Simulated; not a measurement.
# Geometry relaxation of Ti₃Al (part 2 of 2)

Continued. System: Ti₃Al (4 atoms in the cell). Method: DFT r2SCAN, scalar-relativistic, plane waves, PAW, no spin polarisation; cutoff 500 eV, 18×18×6 k-mesh, Gaussian smearing of 0.1 eV. The structure derives from a Materials Project entry.

Geometry of the input (Å; fractional positions):
```
2.9275  0.0000  0.0000
-1.4638  2.5353  0.0000
0.0000  0.0000  9.2264
Ti 0.6667  0.3333  0.0000
Ti 0.3333  0.6667  0.7506
Ti 0.3333  0.6667  0.2494
Al 0.6667  0.3333  0.5000
```

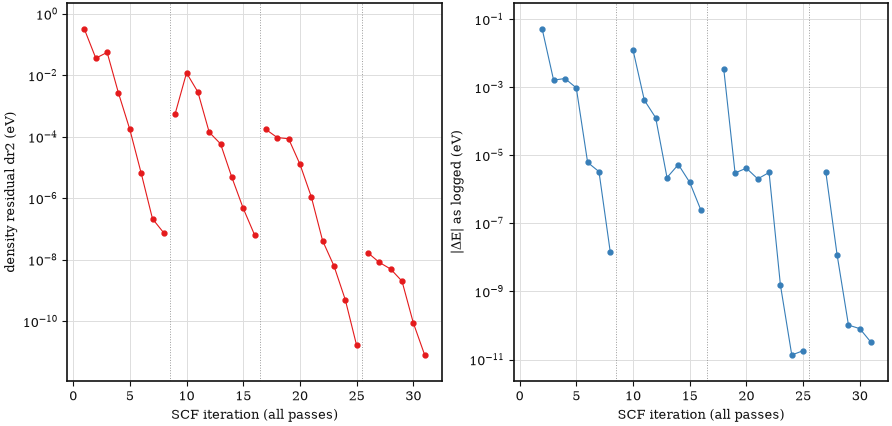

*Convergence of the self-consistent field: density residual dr2 and size of the energy change against the SCF iteration. The dotted lines part the SCF passes of the relaxation: geometry steps, rejected trials and re-solves on a re-selected basis.*

The passes take 8, 8, 9 and 6 iterations.

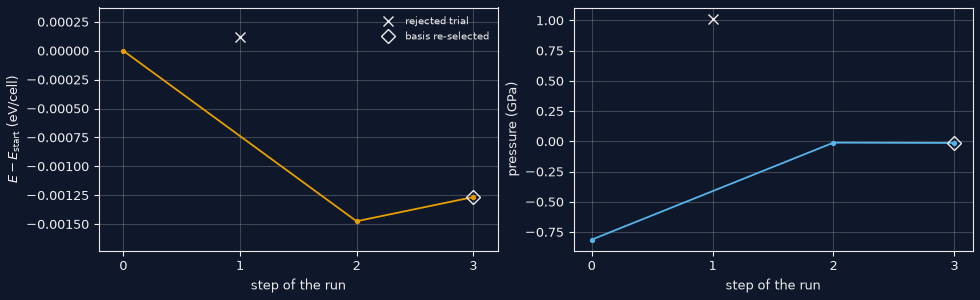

*Progress of the relaxation, step by step (the first geometry is step 0 here and step 1 in the log).*

The energy falls by 1.5 meV per cell of the calculation in 2 geometry steps. The largest force component goes from 0.014 to 0.00029 eV/Å. Pressure: −0.81 GPa at the start and −0.01 GPa at the end. The line search rejected the trial step at point 1 (counted from 0) and went back. The atoms keep their places relative to the cell (all moves are under 0.005 Å). A last SCF at the same geometry on a re-selected plane-wave basis shifts the energy by +0.2 meV per cell of the calculation.

```
basis re-selected at this cell: Δ(F+E_penalty+E_count) = +2.089e-4 eV, ΔP = -0.003 GPa vs the last step (what re-selecting the basis moved, of the pressure what is left beyond the Pulay correction that the steps carried, after the strain that the cell walked since its last selection, with what the two solves' SCF thresholds leave and, on support functions, any second-order correction that the steps lacked; it is no measure of the basis error at this ecutwfc). This SCF's stress stands 1.74e-2 GPa from its target on what of the cell is left free (relax.cell.stress_tol is 5.00e-2 GPa) and its largest allowed force component is 2.94e-4 eV/Å (relax.f_tol is 5.00e-3 eV/Å): within both
SCF converged after 6 iterations
Free energy (F): -8054.095776 eV
Harris-Foulkes:  -8054.095776 eV  (|F-HF|=6.37e-12)
Internal energy: -8054.080093 eV  (E = F + TS)
E sigma→0 (E₀):  -8054.087935 eV
Entropy (-TS):   -0.015683 eV (-3.921 meV/atom)
Fermi energy:    11.920872 eV
--- Per-component energies (eV) ---
  E_band       = -537.820055
  E_kinetic    = 840.135685
  E_local      = -3493.209627  (includes V_loc(G=0)·N_el)
  E_nonlocal   = 31.204004
  E_hartree    = 1514.126485
  E_xc         = -315.493963
  E_vxc        = -429.467179  (∫ρ·V_xc dr)
  E_paw        = -3643.076290  (= ΣΔE_a)
  E_vpaw       = -543.255738  (= ΣTr[D̂ρ^β])
  E_aug_tail   = 0.000279  (compensation charges beyond the density's cutoff)
  E_vtau       = 28.519678  (kinetic-family band-sum trace: ∫τ·v_τ [+ j·A + Jᵃ·Aᵃ] dr)
  E_ewald      = -2986.946187
  E_core_change = -0.820479  (= ΣΔE_core)
  E_smearing   = -0.015683  (= −TS)
  E_closure    = 0.000000  (closes the sum)
  Σ components = -8054.095776   (vs F -8054.095776, Δ=0.00e0)
--- Forces (eV/Å), atoms counted from 1 ---
  atom   1  Ti     0.00000000    -0.00000000     0.00000000
  atom   2  Ti    -0.00000000     0.00000000     0.00029415
  atom   3  Ti    -0.00000000     0.00000000    -0.00029415
  atom   4  Al    -0.00000000     0.00000000     0.00000000
  max |Σ_I F_I| component: 1.45e-17 eV/Å
--- Stress (GPa, compression-positive) ---
       -0.011082       0.000000      -0.000000
        0.000000      -0.011082       0.000000
       -0.000000       0.000000      -0.017359
  P = ⅓ Tr σ = -0.0132 GPa (-0.132 kbar)
--- Band table (eV; the first three rows and the last of 148) ---
  k-point 0: bands = ["-47.1939", "-47.1350", "-47.0808", "-22.6720", "-22.3999", "-22.1076", "-22.0690", "-22.0690", "-22.0196", "-22.0196", "-21.9871", "-21.9871", "2.9327", "6.4596", "6.7189", "9.2896", "11.0216", "12.3261", "12.7165", "12.8555", "12.8555", "12.9533", "12.9533", "13.2738"]
  k-point 1: bands = ["-47.1939", "-47.1350", "-47.0808", "-22.6723", "-22.3992", "-22.1079", "-22.0690", "-22.0690", "-22.0196", "-22.0196", "-21.9871", "-21.9871", "2.9435", "6.1132", "7.1684", "9.1915", "10.9581", "12.3196", "12.7307", "12.8562", "12.8562", "12.9513", "12.9513", "13.2762"]
  k-point 2: bands = ["-47.1939", "-47.1350", "-47.0808", "-22.6729", "-22.3979", "-22.1087", "-22.0690", "-22.0690", "-22.0197", "-22.0197", "-21.9871", "-21.9871", "2.9656", "5.8146", "7.7684", "8.8925", "10.8436", "12.3076", "12.7559", "12.8579", "12.8579", "12.9474", "12.9474", "13.2810"]
  k-point 147: bands = ["-47.0500", "-47.0450", "-47.0450", "-22.5240", "-22.5105", "-22.4684", "-22.3745", "-22.3677", "-22.3070", "-22.2819", "-22.1718", "-22.1614", "9.7786", "9.8305", "10.0611", "10.4854", "10.6222", "10.6274", "10.8983", "11.2513", "11.8420", "11.9654", "11.9904", "13.8299"]
--- Relaxed structure (3 steps of the walk, 2 accepted, 1 SCFs on fresh bases) ---
  F+E_penalty+E_count = -8054.09577625 eV   max|allowed force component| = 2.942e-4 eV/Å   (the final SCF, on the basis selected at the relaxed cell)
  cell:  # Å, volume = 68.0075 Å³
    - [2.9214297686534954, -2.8807244058576353e-11, 2.619530601079371e-19]
    - [-1.4607148843017999, 2.530032395040426, -1.3097653005173142e-19]
    - [8.255640996908774e-19, 4.3432532867246165e-34, 9.201009721594785]
  atoms:
    - { symbol: Ti, position: [0.6666666666666665, 0.33333333333333326, -5.875567057121208e-21] }
    - { symbol: Ti, position: [0.33333333333333326, 0.6666666666666665, 0.7503852020731137] }
    - { symbol: Ti, position: [0.33333333333333326, 0.6666666666666665, 0.24961479792688618] }
    - { symbol: Al, position: [0.6666666666666665, 0.33333333333333326, 0.49999999999999994] }
```

Trajectory as extended XYZ (Å, eV, eV/Å), 4 frames, from step=1 to step=4
```
4
Lattice="2.9275 0.0000 0.0000 -1.4638 2.5353 0.0000 0.0000 0.0000 9.2264" Properties=species:S:1:pos:R:3:forces:R:3 step=1 energy=-8054.09451 pressure_GPa=-0.81
Ti    1.4638    0.8451    0.0000    0.0000   0.0000   0.0000
Ti    0.0000    1.6902    6.9253    0.0000   0.0000  -0.0135
Ti    0.0000    1.6902    2.3011    0.0000   0.0000   0.0135
Al    1.4638    0.8451    4.6132    0.0000   0.0000   0.0000
4
Lattice="2.9131 0.0000 0.0000 -1.4566 2.5228 0.0000 0.0000 0.0000 9.1741" Properties=species:S:1:pos:R:3:forces:R:3 step=2 energy=-8054.09439 pressure_GPa=1.02 accepted=F
Ti    1.4566    0.8409    0.0000    0.0000   0.0000   0.0000
Ti    0.0000    1.6819    6.8821    0.0000   0.0000   0.0142
Ti    0.0000    1.6819    2.2920    0.0000   0.0000  -0.0142
Al    1.4566    0.8409    4.5870    0.0000   0.0000   0.0000
4
Lattice="2.9214 0.0000 0.0000 -1.4607 2.5300 0.0000 0.0000 0.0000 9.2010" Properties=species:S:1:pos:R:3:forces:R:3 step=3 energy=-8054.09598 pressure_GPa=-0.01
Ti    1.4607    0.8433    0.0000    0.0000   0.0000   0.0000
Ti    0.0000    1.6867    6.9043    0.0000   0.0000   0.0003
Ti    0.0000    1.6867    2.2967    0.0000   0.0000  -0.0003
Al    1.4607    0.8433    4.6005    0.0000   0.0000   0.0000
4
Lattice="2.9214 0.0000 0.0000 -1.4607 2.5300 0.0000 0.0000 0.0000 9.2010" Properties=species:S:1:pos:R:3:forces:R:3 step=4 energy=-8054.09578 pressure_GPa=-0.01
Ti    1.4607    0.8433    0.0000    0.0000   0.0000   0.0000
Ti    0.0000    1.6867    6.9043    0.0000   0.0000   0.0003
Ti    0.0000    1.6867    2.2967    0.0000   0.0000  -0.0003
Al    1.4607    0.8433    4.6005    0.0000   0.0000   0.0000
```

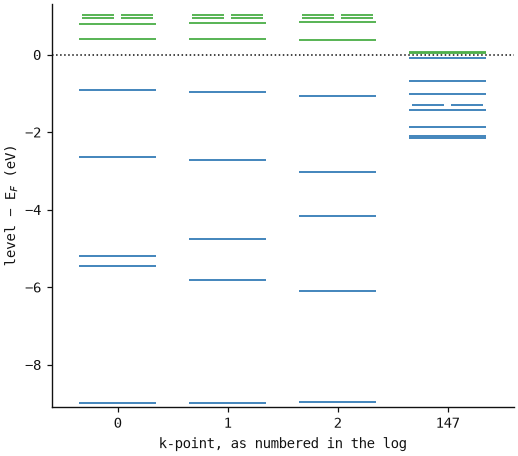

*Kohn–Sham levels near the Fermi level (dotted) at the few k-points that the log prints; levels within 0.02 eV of each other stand side by side.*

The system is metallic on the full mesh.

Results in brief

- outcome: converged
- space group (tolerance 0.01 Å): P-6m2 (187)
- electrons treated: 39
- free energy: −8054.0958 eV
- Fermi energy: 11.921 eV
- gap on the k-point mesh: none (metallic)
- pressure: −0.01 GPa
- final volume: 68.01 Å³
- largest force (length of the vector) at the end: under 0.001 eV/Å
- final cell: a = 2.921 Å, b = 2.921 Å, c = 9.201 Å, α = 90.00°, β = 90.00°, γ = 120.00°
- hardware: 1 thread of Intel Xeon @ 2.50GHz (Skylake/Cascade Lake), 189 GiB of memory available, shared host
- wall time: 5.7 min
- peak memory: 0.68 GiB
